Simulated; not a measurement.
System: SnO₂, space group P4_2/mnm (No. 136).

Structure:
```xyz
6
Lattice="4.7380 0.0000 0.0000 0.0000 4.7380 0.0000 0.0000 0.0000 3.1865" Properties=species:S:1:pos:R:3 pbc="T T T"
Sn    2.3690    2.3690    1.5933
Sn    0.0000    0.0000    0.0000
O     3.8240    0.9140    1.5933
O     3.2830    3.2830    0.0000
O     0.9140    3.8240    1.5933
O     1.4550    1.4550    0.0000
```

Method: plane-wave DFT, no spin polarisation; energies at scaled volumes of the given cell, shape and fractions fixed, counted from the fit's minimum, third-order Birch-Murnaghan fit. Level: BLYP with D3(BJ).

```tsv
setting	value
k mesh	6×6×8
occupations	Fermi–Dirac
smearing width	0.05 eV
potentials	built-in PAW
wave cutoff	420 eV
density cutoff	1680 eV
```

Predict the energy and pressure against volume. The volume takes the values 11.21, 11.45, 11.68, 11.92, 12.16, 12.40, 12.64 Å³/atom.

A third-order Birch–Murnaghan fit gives V0 = 12.51 Å³/atom, B0 = 183 GPa and B′ = 4.8. The energy is 95.61 meV/atom at volume 11.21 Å³/atom and 0.76 meV/atom at 12.64 Å³/atom; the lowest computed point is at volume 12.40 Å³/atom (0.55 meV/atom), and no other minimum shows. The pressure falls from 26.23 GPa at volume 11.21 Å³/atom to −1.85 GPa at 12.64 Å³/atom, and changes sign near 12.51 Å³/atom.

```
volume (Å³/atom)  energy (meV/atom)  pressure (GPa)
           11.21              95.61           26.23
           11.45              61.24           20.14
           11.68              35.33           14.70
           11.92              17.12            9.85
           12.16               5.80            5.50
           12.40               0.55            1.61
           12.64               0.76           -1.85
```

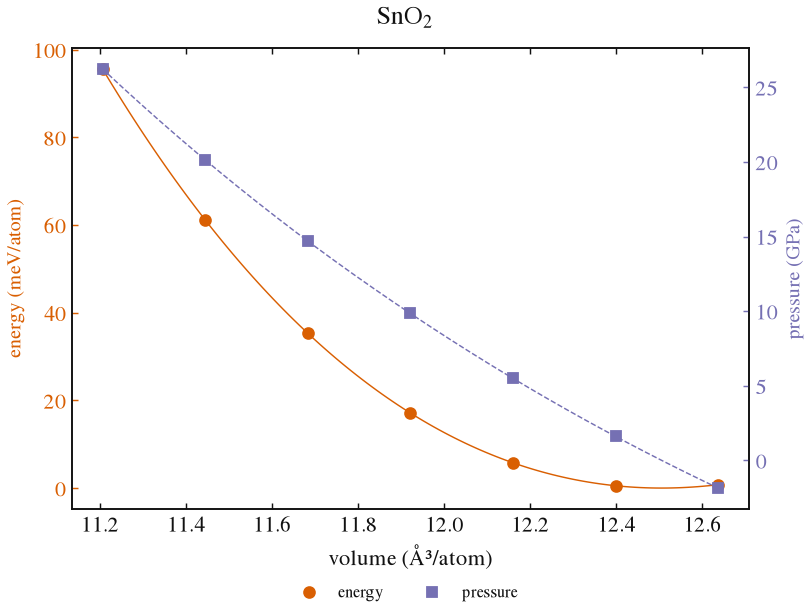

Caveats: the functional was run on potentials made for another functional; the atomic fractions, and in a volume scan the shape, are frozen while scaling, which makes layered, chain and framework solids too stiff.

Time and hardware: the BLYP+D3(BJ) equation of state behind this (6 atoms in its input) needed 26 s of wall time on 2 threads of Arm Neoverse V1. The host was shared, so the time is rough. The program was a development build.
